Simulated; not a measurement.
System: CdTe, space group P6_3mc (No. 186).

The given structure:
```
CELL_PARAMETERS angstrom
4.67673 0.00000 0.00000
-2.33837 4.05017 0.00000
0.00000 0.00000 7.66549
ATOMIC_POSITIONS crystal
Cd 0.33333 0.66667 0.00022
Cd 0.66667 0.33333 0.50022
Te 0.33333 0.66667 0.37478
Te 0.66667 0.33333 0.87478
```

Computed with an electronic-structure code: all atoms of one element of a crystal moved along a line, all else fixed, by plane-wave density functional theory with PAW datasets, free energies less that of the undisturbed cell, pressure positive in compression; scalar-relativistic. Level: PBE, no spin polarisation.

- wave cutoff: 420 eV
- k mesh: 6×6×4
- occupations: Gaussian
- smearing width: 0.05 eV
- k shift: (0, 0, 0) (mesh steps)
- start: relaxed
- moved element: Te
- direction: (−0.8158, −0.471, 0.3355) (Cartesian unit vector)

Describe the result: the energy change, force along the direction (sum over moved atoms) and pressure against displacement. The displacement takes the values −0.100, −0.050, 0.000, 0.025, 0.075, 0.100 Å.

The energy rises on both sides of the starting structure, which is therefore the lowest of these points. The energy change is 0.0360 eV/cell at displacement −0.100 Å and 0.0397 eV/cell at 0.100 Å; the lowest computed point is at displacement 0.000 Å (0.0000 eV/cell), and no other minimum shows. The force along the direction (sum over moved atoms) falls from 0.70 eV/Å at displacement −0.100 Å to −0.82 eV/Å at 0.100 Å, and changes sign near 0.000 Å. The pressure goes from 0.087 GPa at displacement −0.100 Å to 0.116 GPa at 0.100 Å, not monotonically, with a low of −0.024 GPa at 0.000 Å, and changes sign near −0.044 Å and 0.035 Å.

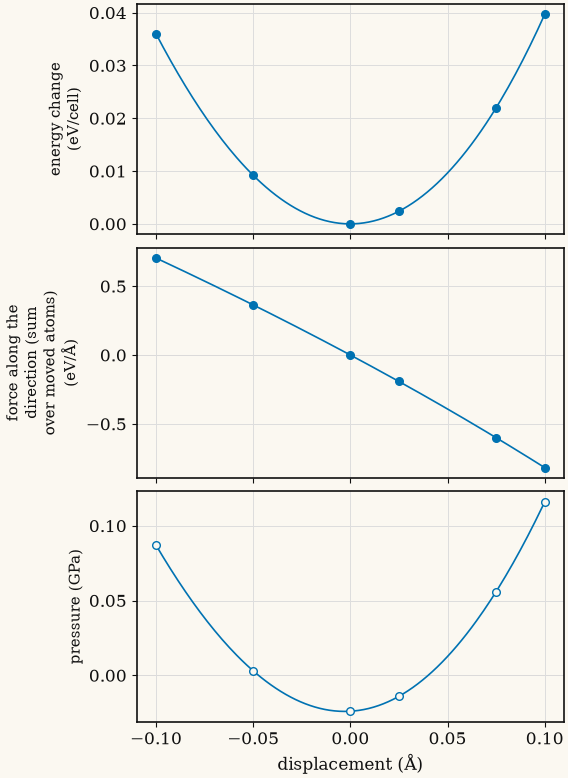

Cost: 6 of the runs behind this (PBE single point; inputs of 4 atoms) needed 11 to 22 s of wall time each (median 21 s), on one thread of Intel Xeon Platinum 8259CL (Skylake/Cascade Lake). Launch command: `dft run input.yaml --threads 1 --pin off --max-ram 2560MiB --backend cpu --events-out ev --progress --plain --runs-dir out`. The hosts were shared with other jobs. The program was a development build.
